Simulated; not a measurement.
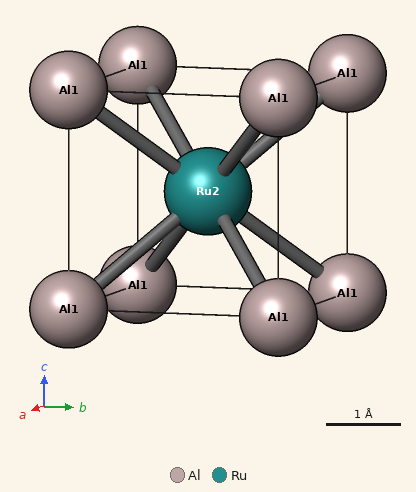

Fig. 1: The structure of run A (ball-and-stick view of the cell of the calculation, seen slightly off an axis; atoms are numbered from 1 in the order of the input). Near neighbours in the crystal (not all of them lie inside the picture): Al has 8 Ru at 2.59 Å; Ru has 8 Al at 2.59 Å.

**What a change does: geometry relaxation on AlRu**

System: AlRu (Pm-3m, 2 atoms in the cell).
Method of run A: DFT, LDA, PAW with the program's default frozen-core files, scalar-relativistic; relaxation of cell and atoms, no spin polarisation.

The structure derives from an entry of the Crystallography Open Database. Text and figures count atoms from 1; the logs count them from 0 in places.

**The input, run A**
```yaml
crystal:
  lattice:
    - [2.9916, 0.0, 0.0]
    - [0.0, 2.9916, 0.0]
    - [0.0, 0.0, 2.9916]
  atoms:
    - { symbol: Al, position: [0.0, 0.0, 0.0] }
    - { symbol: Ru, position: [0.5, 0.5, 0.5] }
kpoints:
  mp_grid: { grid: [12, 12, 12] }
scf:
  occupations: { method: fermi_dirac, width: 0.05 }
hamiltonian:
  xc: lda
  pseudopotentials: { kind: paw }
relax:
  f_tol: 0.002
  max_steps: 80
  cell: {}
output:
  forces: true
  stress: true
```

Command:
```bash
dft run input.yaml --threads 1 --pin off --max-ram 3072MiB --backend cpu --events-out ev --progress --plain --runs-dir out
```

Hardware: 1 thread of Arm Neoverse V1, 24 GiB of memory available, shared host.

**Output, shortened to warnings, some set-up lines, iterations and results (run A)**
```
Basis set: ecut = 420 eV, 485 PW (Γ)
Symmetry: 48 space group operations
k-points: 84 of 1728
Initial density: superposition of atomic densities (neutral atoms: chi_scale 0, normalization atom), corrected by the library's trained network
[...]
SCF iter   1: F=—  HF=-6272.452882 eV  |F-HF|=—  |Δ(HF+E_count)|=         —  Δρ=8.91e-3  dr2=1.94e-2  ethr=1.77e-3  ⟨swp⟩=5.2  Hψ=6517  notcnv=0
SCF iter   2: F=—  HF=-6272.450363 eV  |F-HF|=—  |Δ(HF+E_count)|=   2.52e-3  Δρ=5.09e-3  dr2=7.43e-3  ethr=1.02e-4  ⟨swp⟩=1.5  Hψ=1893  notcnv=0  defer=3
SCF iter   3: F=—  HF=-6272.448727 eV  |F-HF|=—  |Δ(HF+E_count)|=   1.64e-3  Δρ=5.04e-4  dr2=6.15e-5  ethr=3.91e-5  ⟨swp⟩=2.2  Hψ=1620  notcnv=0  defer=3
SCF iter   4: F=—  HF=-6272.448719 eV  |F-HF|=—  |Δ(HF+E_count)|=   7.52e-6  Δρ=1.41e-4  dr2=3.55e-6  ethr=3.24e-7  ⟨swp⟩=2.2  Hψ=1795  notcnv=0  defer=3
SCF iter   5: F=-6272.448719 eV  HF=-6272.448719 eV  |F-HF|=1.12e-8  |Δ(HF+E_count)|=   3.10e-7  Δρ=1.33e-5  dr2=2.02e-8  ethr=1.87e-8  ⟨swp⟩=2.6  Hψ=1869  notcnv=0  defer=3
[... 32 lines ...]
SCF iter   6: F=-6272.475749 eV  HF=-6272.475749 eV  |F-HF|=9.09e-13  |Δ(HF+E_count)|=    0.00e0  Δρ=1.18e-9  dr2=2.20e-16  ethr=1.00e-12  ⟨swp⟩=1.0  Hψ=1176  notcnv=0
SCF iter   7: F=-6272.475749 eV  HF=-6272.475749 eV  |F-HF|=0.00e0  |Δ(HF+E_count)|=  9.09e-13  Δρ=6.65e-10  dr2=3.73e-17  ethr=1.00e-12  ⟨swp⟩=1.0  Hψ=1176  notcnv=0
SCF iter   8: F=-6272.475749 eV  HF=-6272.475749 eV  |F-HF|=9.09e-13  |Δ(HF+E_count)|=  1.82e-12  Δρ=8.84e-11  dr2=2.55e-18  ethr=1.00e-12  ⟨swp⟩=2.0  Hψ=2945  notcnv=0
SCF 5 converged in 8 iterations: F = -6272.475749 eV  dr2 = 2.55e-18
relax step   5: F+E_penalty+E_count = -6272.47574933 eV  Δ(F+E_penalty+E_count) = +2.309e-4 eV  max|allowed force component| = 1.657e-29 eV/Å  Δτ_max = 0.0000 Å  P = -0.017 …
basis re-selected at this cell: Δ(F+E_penalty+E_count) = +2.309e-4 eV, ΔP = -0.014 GPa vs the last step (what re-selecting the basis moved, of the pressure what is left beyond the Pulay correction that the steps carried, after the strain that the cell walked since its last selection, with what the …
SCF converged after 8 iterations
Free energy (F): -6272.475749 eV
Harris-Foulkes:  -6272.475749 eV  (|F-HF|=9.09e-13)
Internal energy: -6272.464645 eV  (E = F + TS)
E sigma→0 (E₀):  -6272.470197 eV
Entropy (-TS):   -0.011104 eV (-5.552 meV/atom)
Fermi energy:    16.588368 eV
--- Per-component energies (eV) ---
  E_band       = -111.430111
  E_kinetic    = 545.320853
  E_local      = -1766.897249  (includes V_loc(G=0)·N_el)
  E_nonlocal   = 360.950880
  E_hartree    = 625.663301
  E_xc         = -231.517053
  E_vxc        = -271.609092  (∫ρ·V_xc dr)
  E_paw        = -3785.968147  (= ΣΔE_a)
  E_vpaw       = -230.521870  (= ΣTr[D̂ρ^β])
  E_aug_tail   = -0.000234  (compensation charges beyond the density's cutoff)
  E_ewald      = -2020.644398
  E_core_change = 0.627401  (= ΣΔE_core)
  E_smearing   = -0.011104  (= −TS)
  E_closure    = 0.000000  (closes the sum)
  Σ components = -6272.475749   (vs F -6272.475749, Δ=0.00e0)
--- Forces (eV/Å), atoms counted from 1 ---
  atom   1  Al    -0.00000000     0.00000000    -0.00000000
  atom   2  Ru    -0.00000000     0.00000000     0.00000000
  max |Σ_I F_I| component: 3.42e-29 eV/Å
--- Stress (GPa, compression-positive) ---
       -0.017186      -0.000000      -0.000000
       -0.000000      -0.017186      -0.000000
       -0.000000      -0.000000      -0.017186
  P = ⅓ Tr σ = -0.0172 GPa (-0.172 kbar)
--- Relaxed structure (4 steps of the walk, 4 accepted, 1 SCFs on fresh bases) ---
  F+E_penalty+E_count = -6272.47574933 eV   max|allowed force component| = 1.657e-29 eV/Å   (the final SCF, on the basis selected at the relaxed cell)
  cell:  # Å, volume = 25.7605 Å³
    - [2.9533721097256826, -6.259272319258516e-34, 0.0]
    - [-1.5246945393065618e-33, 2.9533721097256826, 6.419766481290786e-35]
    - [-6.419766481290786e-35, 6.419766481290786e-35, 2.9533721097256826]
  atoms:
    - { symbol: Al, position: [-2.32528266439362e-48, 1.0673428623446125e-48, 1.2875584599459328e-34] }
    - { symbol: Ru, position: [0.49999999999999994, 0.49999999999999994, 0.49999999999999994] }
```

For run B the input was changed thus:
```diff
+  convergence: { dr2_threshold: 1.0e-09 }
+  hubbard: { sites: [{ species: Ru, l: d, u_eff: 4.0 }], double_counting: amf }
+basis:
+  ecutrho_ratio: 6
```

How does run B compare with run A?

The total energies belong to different models, so their difference says nothing on which is more stable or more accurate. The volume per atom goes from 12.88 to 12.92 Å³. The SCF takes 31 iterations over all geometry steps against 32. On the same kind of shared host run B took about 1.9 times as long. The two runs start from different initial densities, which also moves the count.

**Output, shortened to warnings, some set-up lines, iterations and results (run B)**
```
Warning: relax.cell: scf.convergence.dr2_threshold = 1e-9 eV is looser than the 2e-10 eV advised for a relaxation that steers and ends on the stress (1e-10 eV for each atom of the cell: 2). What an SCF threshold leaves in a stress goes as its square root, and in the free energy as the threshold itself, and one threshold admits the most on a small cell: of the crystals measured, under no hybrid …
Basis set: ecut = 420 eV, 485 PW (Γ)
Symmetry: 48 space group operations
k-points: 84 of 1728
Initial density: superposition of atomic densities (chi_scale 0.1, normalization cell, long waves kept (reshape's long-wave potential 0.00 eV rms))
[...]
SCF iter   1: F=—  HF=-6273.516194 eV  |F-HF|=—  |Δ(HF+E_count)|=         —  Δρ=1.18e-1  dr2=4.42e0  ethr=3.10e-3  ⟨swp⟩=5.2  Hψ=5868  notcnv=0
SCF iter   2: F=—  HF=-6272.522487 eV  |F-HF|=—  |Δ(HF+E_count)|=   9.94e-1  Δρ=3.06e-2  dr2=1.18e-1  ethr=3.10e-3  ⟨swp⟩=2.0  Hψ=2918  notcnv=0  defer=6
SCF iter   3: F=—  HF=-6272.520297 eV  |F-HF|=—  |Δ(HF+E_count)|=   2.19e-3  Δρ=1.48e-2  dr2=2.05e-2  ethr=6.21e-4  ⟨swp⟩=2.0  Hψ=1770  notcnv=0  defer=6
SCF iter   4: F=—  HF=-6272.535882 eV  |F-HF|=—  |Δ(HF+E_count)|=   1.56e-2  Δρ=3.60e-3  dr2=1.10e-3  ethr=1.08e-4  ⟨swp⟩=2.9  Hψ=2225  notcnv=0  defer=6
SCF iter   5: F=—  HF=-6272.538751 eV  |F-HF|=—  |Δ(HF+E_count)|=   2.87e-3  Δρ=1.84e-3  dr2=1.19e-3  ethr=5.79e-6  ⟨swp⟩=2.4  Hψ=2181  notcnv=0  defer=6
[... 31 lines ...]
SCF iter   2: F=—  HF=-6272.561494 eV  |F-HF|=—  |Δ(HF+E_count)|=   3.52e-8  Δρ=1.43e-5  dr2=8.70e-9  ethr=1.10e-10  ⟨swp⟩=2.2  Hψ=1838  notcnv=0
SCF iter   3: F=—  HF=-6272.561494 eV  |F-HF|=—  |Δ(HF+E_count)|=   1.17e-8  Δρ=6.83e-6  dr2=7.40e-9  ethr=4.58e-11  ⟨swp⟩=2.6  Hψ=1818  notcnv=0
SCF iter   4: F=-6272.561494 eV  HF=-6272.561494 eV  |F-HF|=8.28e-11  |Δ(HF+E_count)|=  5.62e-10  Δρ=8.24e-7  dr2=4.08e-11  ethr=5.26e-12  ⟨swp⟩=3.0  Hψ=4317  notcnv=0
SCF 5 converged in 4 iterations: F = -6272.561494 eV  dr2 = 4.08e-11
relax step   5: F+E_penalty+E_count = -6272.56149403 eV  Δ(F+E_penalty+E_count) = +2.234e-4 eV  max|allowed force component| = 3.221e-30 eV/Å  Δτ_max = 0.0000 Å  P = -0.016 …
basis re-selected at this cell: Δ(F+E_penalty+E_count) = +2.234e-4 eV, ΔP = -0.014 GPa vs the last step (what re-selecting the basis moved, of the pressure what is left beyond the Pulay correction that the steps carried, after the strain that the cell walked since its last selection, with what the …
SCF converged after 4 iterations
Free energy (F): -6272.561494 eV
Harris-Foulkes:  -6272.561494 eV  (|F-HF|=8.28e-11)
Internal energy: -6272.548356 eV  (E = F + TS)
E sigma→0 (E₀):  -6272.554925 eV
Entropy (-TS):   -0.013138 eV (-6.569 meV/atom)
Fermi energy:    16.437546 eV
--- Per-component energies (eV) ---
  E_band       = -112.248110
  E_kinetic    = 545.400153
  E_local      = -1770.072769  (includes V_loc(G=0)·N_el)
  E_nonlocal   = 361.037134
  E_hartree    = 626.939106
  E_xc         = -231.490231
  E_vxc        = -271.580236  (∫ρ·V_xc dr)
  E_hubbard    = -0.153713  (on-site DFT+U / exact-exchange correction)
  E_vhub       = -0.307434  (the Hubbard potential's part of the band-sum identity)
  E_paw        = -3786.015564  (= ΣΔE_a)
  E_vpaw       = -230.603394  (= ΣTr[D̂ρ^β])
  E_aug_tail   = 0.000073  (compensation charges beyond the density's cutoff)
  E_ewald      = -2018.819946
  E_core_change = 0.627401  (= ΣΔE_core)
  E_smearing   = -0.013138  (= −TS)
  E_closure    = -0.000000  (closes the sum)
  Σ components = -6272.561494   (vs F -6272.561494, Δ=0.00e0)
DFT+U double counting: amf (around mean field; hamiltonian.hubbard.double_counting)
--- Forces (eV/Å), atoms counted from 1 ---
  atom   1  Al    -0.00000000     0.00000000    -0.00000000
  atom   2  Ru     0.00000000     0.00000000    -0.00000000
  max |Σ_I F_I| component: 6.34e-30 eV/Å
--- Stress (GPa, compression-positive) ---
       -0.015808      -0.000000      -0.000000
       -0.000000      -0.015808      -0.000000
       -0.000000      -0.000000      -0.015808
  P = ⅓ Tr σ = -0.0158 GPa (-0.158 kbar)
Occupation matrices written to [file]
--- Relaxed structure (4 steps of the walk, 4 accepted, 1 SCFs on fresh bases) ---
  F+E_penalty+E_count = -6272.56149403 eV   max|allowed force component| = 3.221e-30 eV/Å   (the final SCF, on the basis selected at the relaxed cell)
  cell:  # Å, volume = 25.8304 Å³
    - [2.9560411359115064, -7.703719777548943e-34, 1.2839532962581572e-34]
[...]
```

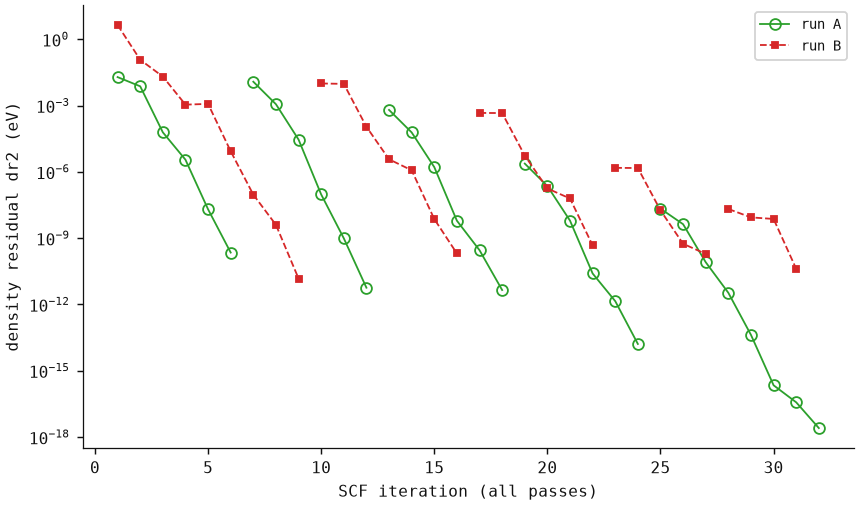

Fig. 2: Convergence of the two runs: density residual dr2 against the SCF iteration. A break in a curve parts two SCF passes. Run A takes 32 iterations in all, and run B takes 31.

**The two runs side by side**

```tsv
quantity	run A	run B
outcome	converged	converged
free energy per atom (eV)	−3136.2379	−3136.2807
energy per atom, smearing taken to zero (eV)	−3136.2351	−3136.2775
pressure (GPa)	−0.02	−0.02
volume per atom (Å³)	12.88	12.92
largest force (eV/Å)	0.000	0.000
SCF iterations	32	31
irreducible k-points	84	84
wall time (shared host)	7.4 s	14 s
```

For run B: Warnings: the SCF threshold is looser than advised for the printed stress.
